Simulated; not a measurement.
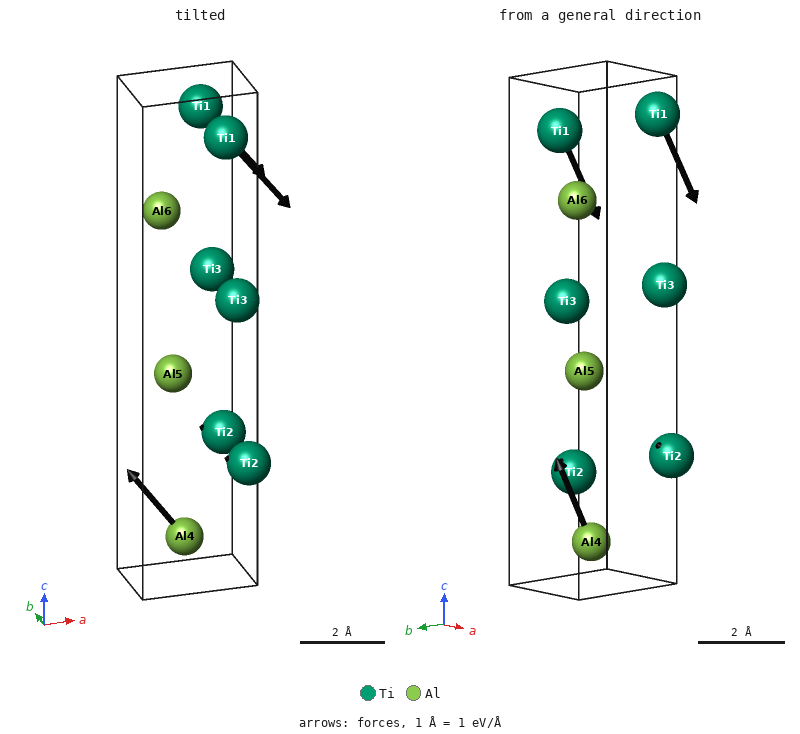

View slightly off an axis and from a general direction, drawn as a spheres-only model. Atoms at the boundary of the simulation cell (the box) are drawn once for each face, edge or corner they touch. The arrows are the computed forces on the atoms.

System: TiAl. Method: DFT PBE, scalar-relativistic, plane waves, PAW; a cutoff energy of 420 eV, the zone sampled with 21×21×5 points, Gaussian smearing of 0.15 eV, no spin polarisation.

> Could this be the end point of a relaxation?

No. The atoms still feel forces of up to about 1.9 eV/Å, far above a usual threshold of 0.01 to 0.03 eV/Å.

The cell started as a structure as deposited in the Crystallography Open Database. The cell was then strained or its atoms displaced on purpose. The program was used for an electronic-structure calculation on it.

Cost: a run of the PBE single point behind this (6 atoms in its input) took 73 s of wall time on 2 threads of Arm Neoverse V1, with a peak memory of 1.3 GiB. The host was shared with other jobs. The program was a development build.
